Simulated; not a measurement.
# LiMo8S16 (cell with a defect): what the fields show

```
Mo S Li
1.0
     3.14932   -5.45478    0.00000
    -6.29864    0.00000    0.00000
     0.00000    0.00000  -12.09364
Mo S Li
8 16 1
Cartesian
  0.0000 -1.8277 -9.1435
  1.5664 -4.5409 -9.1435
  -3.1494 -1.8182 -9.1485
  -1.5665 -4.5409 -9.1435
  -1.5828 -0.9139 -2.9501
  0.0000 -3.6365 -2.9452
  -4.7157 -0.9139 -2.9501
  -3.1493 -3.6270 -2.9501
  -1.5889 -0.9174 -7.5782
  0.0000 -3.6365 -7.5595
  -4.7097 -0.9174 -7.5782
  -3.1493 -3.6201 -7.5782
  0.0000 -1.8161 -1.3773
  1.5765 -4.5467 -1.3773
  -3.1494 -1.8182 -1.3769
  -1.5766 -4.5467 -1.3773
  -1.5727 -0.9081 -10.7163
  0.0000 -3.6365 -10.7168
  -4.7258 -0.9081 -10.7163
  -3.1493 -3.6387 -10.7163
  0.0000 -1.8347 -4.5154
  1.5604 -4.5374 -4.5154
  -3.1494 -1.8182 -4.5341
  -1.5604 -4.5374 -4.5154
  0.0000 0.0000 -6.0468
```

Spin-polarised.

Level of theory: DFT PBE+D3(BJ), scalar-relativistic, plane waves, PAW.

The density is the valence pseudo-density of a PAW calculation; it isn't the true density close to the nuclei.

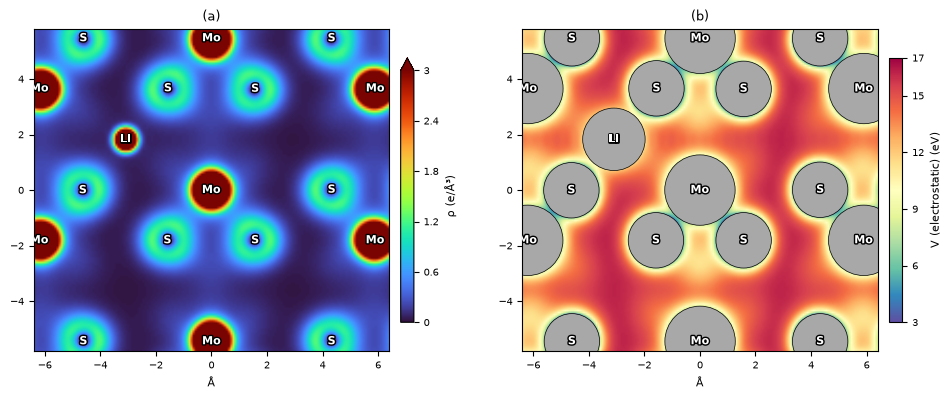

Figure 1. (a) valence pseudo-density; (b) electrostatic potential (local pseudopotential plus Hartree) felt by an electron on the (110) plane of the calculation cell. Grey discs cover the atomic cores in the potential map.

What does the map show?

The plane passes through Mo, S and Li nuclei. Li–S (2.39 Å): ρ is about 0.3 e/Å³ halfway. Mo–S (2.39 Å): the density is about 0.6 e/Å³ at the midpoint. Between the atoms the lowest density in this plane is 0.02 e/Å³. Outside the cores the potential energy rises away from the atoms and is highest about 2.2 Å from the nearest atoms; its zero is arbitrary.

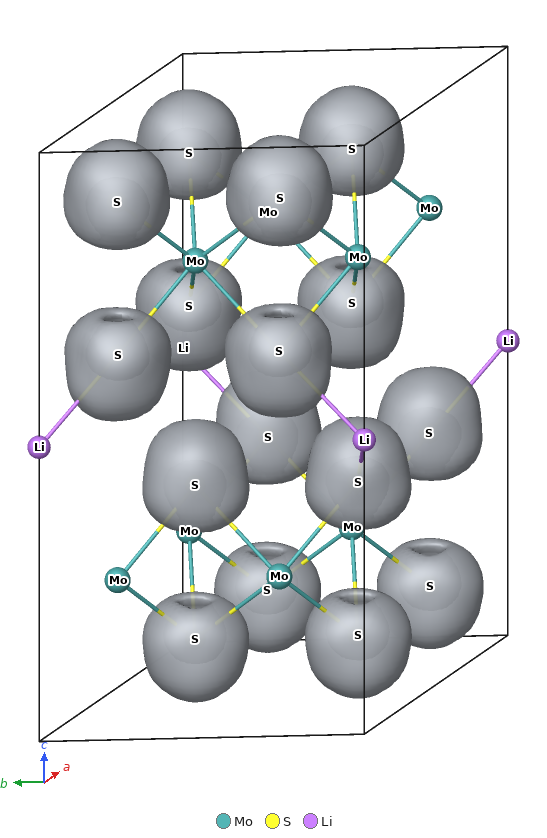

Figure 2. Isosurface of the electron localisation function at 0.75 (grey), seen at an oblique angle. Core shells and regions of very low density are left out. Sticks mark near contacts.

Where are the electrons localised?

The surface consists of 16 regions wrapped around S (the valence shell of each), counted in one cell of 25 atoms. Any copies at cell faces, edges or corners count once. Along the contacts the grid gives the following. Li–S (2.39 Å): the ELF peaks at about 0.90 in the valence shell of S, 0.9 Å from its nucleus, and is about 0.80 at the midpoint. Mo–S (2.39 Å): the ELF peaks at about 0.85 in the valence shell of S, 0.8 Å from its nucleus, and is about 0.40 at the midpoint.

Metal or insulator at this level of theory?

It has no gap at the Fermi level at this level of theory.

The PBE+D3(BJ) relaxation behind this (25 atoms in its input) took 95 s on 4 threads of Intel Xeon at 2.5 GHz (Skylake/Cascade Lake), with a peak memory of 1.5 GiB. The command was `dft run input.yaml --threads 4 --pin off --max-ram 10240MiB --backend cpu --events-out ev --progress --plain --runs-dir out`. The host was shared, and the program was a development build.
